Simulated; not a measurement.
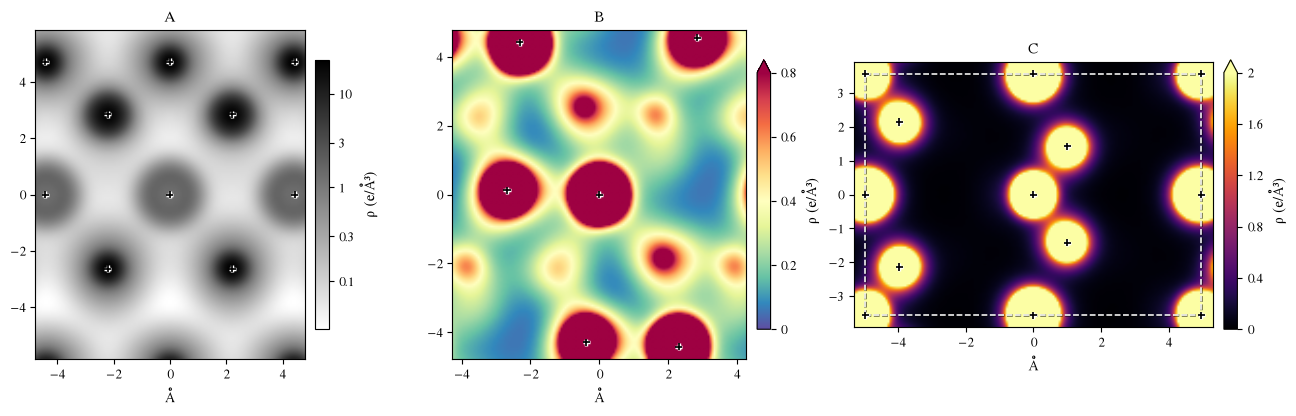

The valence pseudo-density of 3 systems, each on a plane through atoms (crosses mark nuclei in the plane).

The calculation used DFT, PBE, plane waves, PAW.

System 1: NbAs₂, the (11̄0) plane of the conventional cell. Space group C2/m; started from the measured structure prototype, which need not be the ambient phase.

```xyz
12
Lattice="9.3739 0.0000 -0.0176 0.0000 3.4181 0.0000 -3.8461 0.0000 6.8300" Properties=species:S:1:pos:R:3 pbc="T T T"
Nb    0.7205    0.0000    1.3397
Nb    5.4074    1.7091    1.3309
Nb    0.1203    1.7091    5.4814
Nb    4.8072    0.0000    5.4726
As    3.3951    0.0000    0.7109
As    8.0820    1.7091    0.7021
As   -2.5543    1.7091    6.1103
As    2.1327    0.0000    6.1015
As    1.5568    1.7091    3.2126
As    6.2438    0.0000    3.2038
As   -0.7160    0.0000    3.6085
As    3.9709    1.7091    3.5997
```

System 2: LaAgSb₂, the (010) plane of the conventional cell. Space group P4/nmm; started from the measured structure prototype, which need not be the ambient phase.

```
CELL_PARAMETERS angstrom
4.43020 0.00000 0.00000
0.00000 4.43020 0.00000
0.00000 0.00000 10.97127
ATOMIC_POSITIONS crystal
La 0.50000 0.00000 0.74073
La 0.00000 0.50000 0.25927
Ag 0.00000 0.00000 0.00000
Ag 0.50000 0.50000 0.00000
Sb 0.50000 0.00000 0.17121
Sb 0.00000 0.50000 0.82879
Sb 0.00000 0.00000 0.50000
Sb 0.50000 0.50000 0.50000
```

System 3: VAg₃O₄, the (11̄0) plane of the conventional cell. Space group I-42m; started from the measured structure prototype, which need not be the ambient phase; computed without spin polarisation.

Match each panel to its system.

Panel A is system 2, LaAgSb₂: the plane holds La, Ag and Sb. Ag–Sb (2.90 Å): the density is about 0.26 e/Å³ at the midpoint. Panel B is system 1, NbAs₂: the plane holds Nb and As. Nb–As (2.69 Å): the density is about 0.41 e/Å³ at the midpoint. Panel C is system 3, VAg₃O₄: the plane holds V, Ag and O. V–O (1.74 Å): the density is about 1.3 e/Å³ at the midpoint.

Wall time of the runs: PBE band structure (6 atoms), 12 s; PBE relaxation (2 runs, 8 atoms), 49 to 98 s each. They ran on 2 threads of AMD EPYC 7R13 (Zen 3). Launch command of the longest: `dft run input.yaml --threads 2 --pin off --max-ram 20275MiB --backend cpu --events-out ev --progress --plain --runs-dir out`. The times give a sense of scale, and aren't a controlled comparison. The hosts were shared, so the times are rough. The program was a development build.
